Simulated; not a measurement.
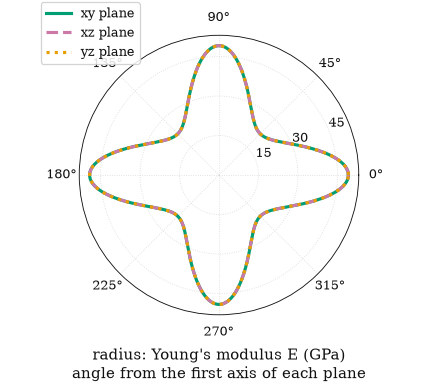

The plot gives the computed Young's modulus as a function of direction in the xy, xz and yz planes.

Computed with an electronic-structure code: plane-wave DFT, no spin polarisation; elastic constants in Voigt order on the axes of the given cell. Level: PBE.

For which of these solids was it computed?
A. CaO, Fm-3m (No. 225), 13.9 Å³/atom
B. AgBr, Fm-3m (No. 225), 23.6 Å³/atom
C. GaAs, P6_3mc (No. 186), 22.7 Å³/atom

B, AgBr: E along x, y, z: 49.1, 49.1, 49.1 GPa. The others give: CaO, E along x, y, z: 189, 189, 189 GPa; GaAs, E along x, y, z: 114, 114, 147 GPa.

Cost: 3 timed runs behind this (PBE elastic-constant) took 9.6 s to 3 min of wall time each, on 2 threads of various Arm Neoverse and Intel Xeon processors. Shared hosts; development build.
